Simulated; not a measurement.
The structure in question:

```yaml
crystal:
  lattice:
    - [3.47271, 0.00000, 0.00000]
    - [-1.73636, 3.00746, 0.00000]
    - [0.00000, 0.00000, 9.43891]
  atoms:
    - { symbol: Ta, position: [0.00000, 0.00000, 0.00000] }
    - { symbol: Se, position: [0.66667, 0.33333, 0.81000] }
    - { symbol: Se, position: [0.66667, 0.33333, 0.19000] }
    - { symbol: Pb, position: [0.66667, 0.33333, 0.50000] }
```

### Describe what this structure looks like.

The stoichiometry is TaPbSe₂. The lattice is primitive hexagonal and the space group P-6m2 (No. 187). One cell contains 1 Ta, 1 Pb, 2 Se, 4 atoms in all. The polyhedra are TaSe6 trigonal prisms; they share edges. Each Ta is bonded to six Se in a trigonal prismatic arrangement at 2.69 Å. Se bonds to three Ta and one Pb (2.69 Å to Ta, 2.93 Å to Pb). Each Pb has two Se in a linear arrangement at 2.93 Å. Not all metal-metal contacts are counted. The bonds build a three-dimensional framework.

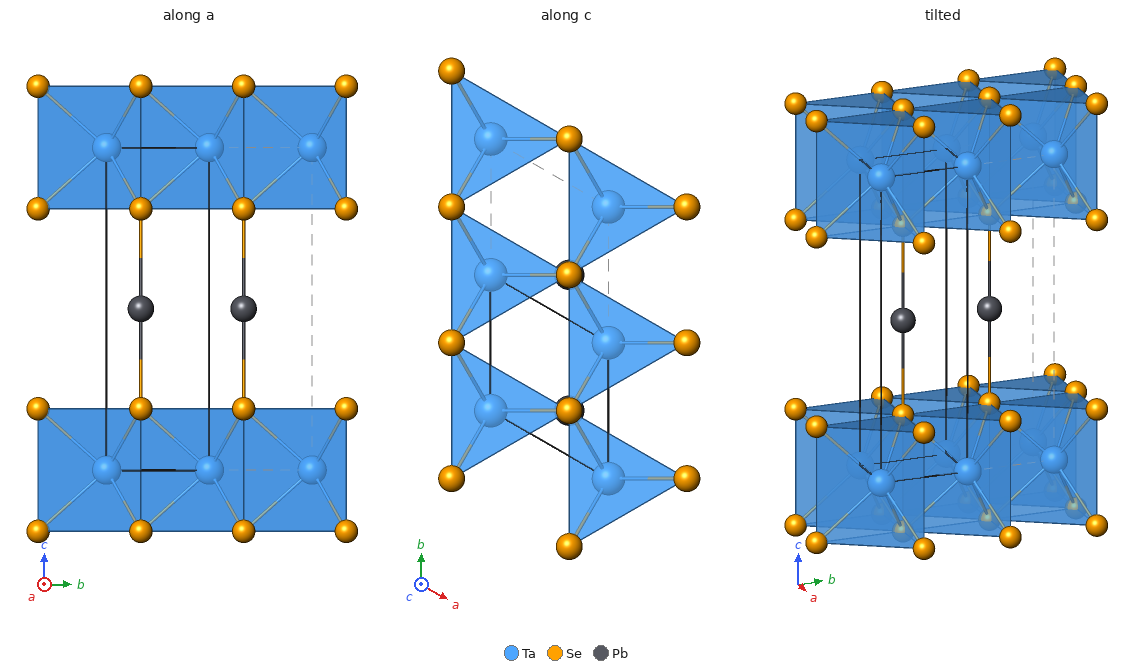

The image is a polyhedral drawing of a crystal, viewed along the a axis, along the c axis and slightly off an axis. Solid lines give the conventional unit cell, repeated here 1×2×1 times. Some atoms of the next cells are drawn as well. Colours: tantalum blue, lead dark grey, selenium orange.

Origin: a structure as deposited in the Crystallography Open Database, scaled to 102.9 % of the listed volume; unrelaxed. It was the input of a calculation with the program.

At this level of theory the cell isn't at rest (stretched, at -7 GPa and force components up to 2.0 eV/Å), so its distances can differ from those at equilibrium, the more so the softer the solid.

Cost: the run behind this (4 atoms in its input) took 34 s on one thread (processor not recorded). The program was a development build.
